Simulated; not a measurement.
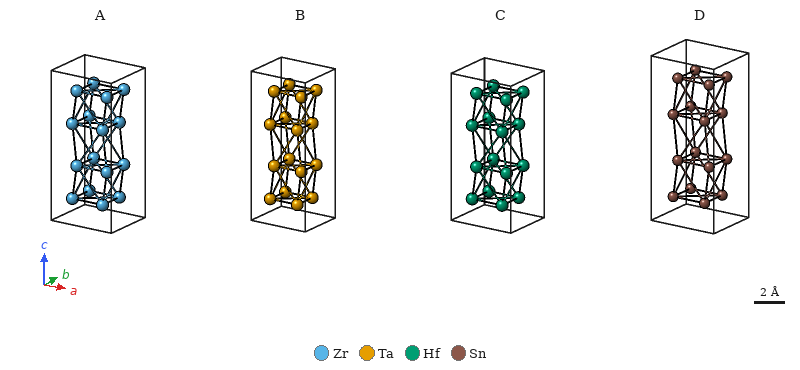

One structure type (space group P6_3/mmc for the parent) with different elements on its sites, each relaxed in cell and atoms to zero pressure (within 0.1 GPa). Style: ball-and-stick. Shown: the cell of the calculation, repeated to show the pattern, slightly off an axis.

All numbers below come from DFT PBE, scalar-relativistic, plane waves, PAW. (plane-wave cutoff 420 eV; occupations gaussian; smearing width 0.1 eV; no spin polarisation) The k-mesh is chosen for each cell (15×15×8, 18×18×8).

**Give the formulas, and rank the crystals by volume per atom, smallest first.**

B = Ta (18.7 Å³), C = Hf (22.5 Å³), A = Zr (23.4 Å³), D = Sn (27.8 Å³).

**Which have a band gap?**

Zr: metallic; Ta: metallic; Hf: metallic; Sn: metallic.

Timing: 4 of the runs behind this (PBE cell relaxation) took 26 to 54 s of wall time each, on one thread of Arm Neoverse N1 or Intel Xeon 6975P-C (Granite Rapids), where recorded. Some shared hosts; development build.
